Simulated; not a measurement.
```yaml
crystal:
  lattice:
    - [4.17391, -2.40981, 3.40844]
    - [0.00000, 4.81961, 3.40844]
    - [-4.17391, -2.40981, 3.40844]
  atoms:
    - { symbol: Pb, position: [0.00000, 0.00000, 0.50000] }
    - { symbol: Pb, position: [0.50000, 0.00000, 0.00000] }
    - { symbol: Pb, position: [0.00000, 0.50000, 0.00000] }
    - { symbol: Pb, position: [0.50000, 0.50000, 0.50000] }
    - { symbol: S, position: [0.49960, 0.49960, 0.99960] }
    - { symbol: S, position: [0.99960, 0.49960, 0.49960] }
    - { symbol: S, position: [0.49960, 0.99960, 0.49960] }
    - { symbol: S, position: [0.99960, 0.99960, 0.99960] }
```

Space group Fm-3m; a cell that goes back to a database of computed crystals (as listed there, or changed since), not necessarily the ambient phase.

Method: DFT PBEsol, scalar-relativistic, plane waves, PAW.

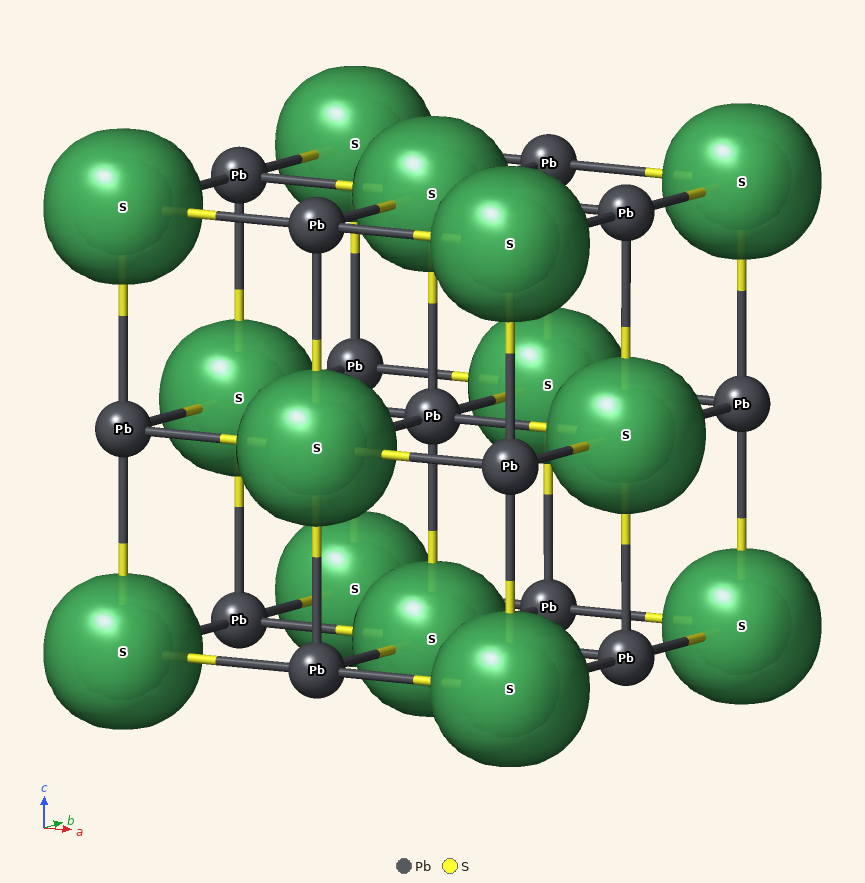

PbS. Isosurface of the ELF at 0.8 (green), seen at an oblique angle. Only the valence region is drawn (cores and ρ < 0.01 e/Å³ removed). Sticks mark near contacts.

> Identify the bonds, lone pairs and shells in this picture.

The surface consists of four regions wrapped around S (the valence shell of each), counted in one cell of 8 atoms. Regions shared between cells count once. Profiles from the grid: Pb–S (2.95 Å): the ELF peaks at about 0.85 in the valence shell of S, 0.8 Å from its nucleus, and drops to about 0.25 between the two atoms.

A run of the PBEsol cell relaxation behind this (2 atoms in its input) needed 3.1 min (wall time) on one thread of Arm Neoverse N1. Command: `dft run input.yaml --threads 1 --pin off --max-ram 1228MiB --backend cpu --events-out ev --progress --plain --runs-dir out`. The host was shared, so the time is rough. The program was a development build.
